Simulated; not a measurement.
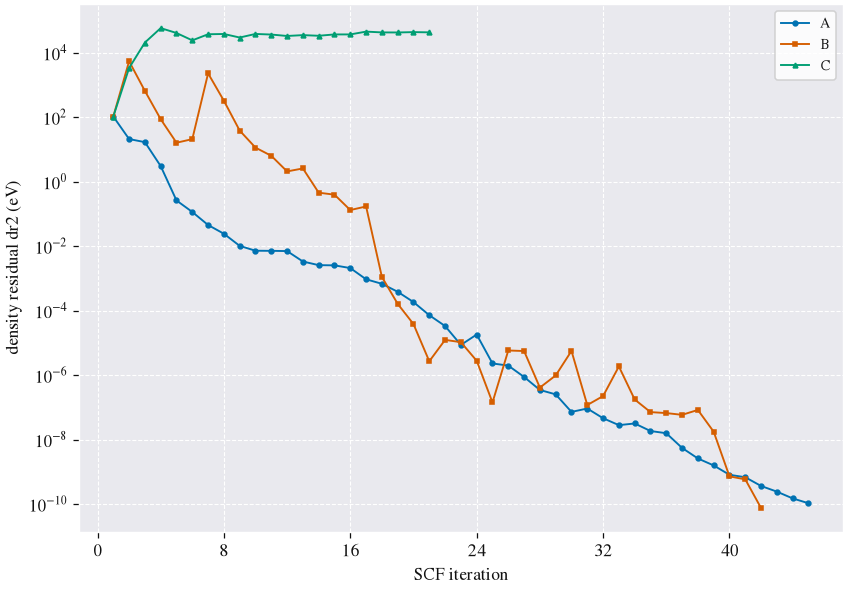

Several SCF runs on one cell, each with SCF settings of its own.
System: V3S (I-42m, 16 atoms in the cell).
Method: DFT, r2SCAN, PAW, plane waves, scalar-relativistic; cutoff 500 eV, 3×3×2 k-mesh, Fermi–Dirac smearing of 0.02 eV, collinear spins.

A: default SCF settings
B: Broyden, beta 0.9, history 16, no preconditioner
C: linear mixing, beta 0.5, no preconditioner

**Which runs converged, and in how many iterations?**

Run B converged in 42 iterations. Run A converged in 45 iterations. Run C was cut off by the time limit at iteration 21 (divergence).

**Which is quickest by iteration count?**

Run B (Broyden, beta 0.9, history 16, no preconditioner), with 42 against 45 for the next.

The converged runs agree in energy within 1 meV per atom.

Cost: 3 timed runs behind this (inputs of 16 atoms; 1 unconverged or failed) lasted 4.5 to 12 min of wall time each, on 2 threads of Arm Neoverse V2. The hosts were shared, so the times are rough. The program was a development build.
